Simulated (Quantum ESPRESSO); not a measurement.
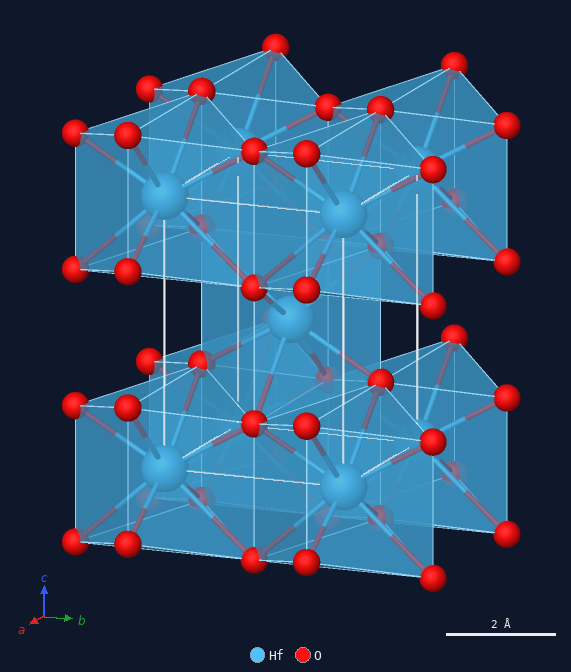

HfO₂, space group P4₂/nmc (No. 137), a = 3.558 Å, b = 3.558 Å, c = 5.172 Å, α = 90.00°, β = 90.00°, γ = 90.00°. Polyhedral model, viewed slightly off an axis. The lines enclose the conventional unit cell; boundary atoms appear with their images. Some neighbours outside the box are added. This one geometry was run with six functionals. The cell is a structure listed in the Materials Project. Other forms of this composition are known.

Alike in all runs: Quantum ESPRESSO 7.5; cutoff 612 eV; k mesh 6 × 6 × 4 on the run's cell of 6 atoms; occupations fermi-dirac, width 0.05 eV; no spin polarisation; no spin-orbit coupling. Potentials: GBRV 1.5 PBE for BLYP, WC, AM05 and PBE; GBRV 1.5 LDA for LDA; GBRV 1.5 PBEsol for PBEsol.

```tsv
level	pressure (GPa)	gap (eV)
BLYP	?	?
WC	1.2	5.02
AM05	0.9	5.05
PBE	8.2	5.14
LDA	-6.3	4.94
PBEsol	0.0	5.03
```

What does BLYP give?

Answer. Pressure 15.6 GPa; gap 5.16 eV. That is the highest pressure of all.

Order the levels by the equilibrium volume that these pressures point to, smallest first.

Answer. LDA (-6.3 GPa), PBEsol (0.0 GPa), AM05 (0.9 GPa), WC (1.2 GPa), PBE (8.2 GPa), BLYP (15.6 GPa). A higher pressure at one volume points to a larger equilibrium volume, as long as the bulk moduli are alike; rows a few tenths of a GPa apart can't be told apart.

Gaps are the least found among the computed k-points; where the band edges lie elsewhere, the true gap is smaller, at times by an eV.

Caveat: rows whose functional differs from that of their potentials carry a shift in pressure and volume, which can reorder them; spin-orbit coupling is left out, which shifts the gaps of compounds of heavy elements; semilocal functionals give gaps below the measured ones.

Run times: 6 timed runs behind this (inputs of 6 atoms) took 9.7 to 14 min of wall time each (median 11 min), on one thread of Intel Xeon at 2.5 GHz (Skylake/Cascade Lake). The hosts were shared with other jobs, which can slow a run.
